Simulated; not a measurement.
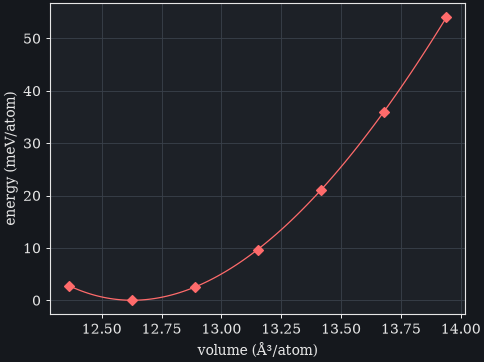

The plot gives the computed energy against volume.

How it was computed, with an electronic-structure code: all-electron LAPW DFT, no spin polarisation; energies at scaled volumes of the given cell, shape and fractions fixed, counted from the fit's minimum, third-order Birch-Murnaghan fit. Level: PBEsol.

For which of these solids was it computed?
A. PbO₂, Fm-3m (No. 225)
B. SrCl₂, Fm-3m (No. 225)
C. PbS, P-6m2 (No. 187)

A, PbO₂: energy from 0.01 meV/atom to 54.06 meV/atom, V0 12.63 Å³/atom, B0 155 GPa. The others give: PbS, energy from 0.09 meV/atom to 54.60 meV/atom, V0 25.91 Å³/atom, B0 53.5 GPa; SrCl₂, energy from 0.29 meV/atom to 23.41 meV/atom, V0 27.47 Å³/atom, B0 38 GPa.

For PbO₂, limits of the calculation: spin-orbit coupling left out, heavy elements.

For PbS, limits of the calculation: spin-orbit coupling left out, heavy elements; the atomic fractions, and in a volume scan the shape, are frozen while scaling, which makes layered, chain and framework solids too stiff.

Timing: 3 timed runs behind this (PBEsol equation of state; inputs of 2 to 3 atoms) needed 23 s to 2.1 min of wall time each, on 1 to 2 threads of Intel Xeon Platinum 8259CL (Skylake/Cascade Lake) or Intel Xeon at 2.7 GHz. The hosts were shared, so the times are rough. The program was a development build.
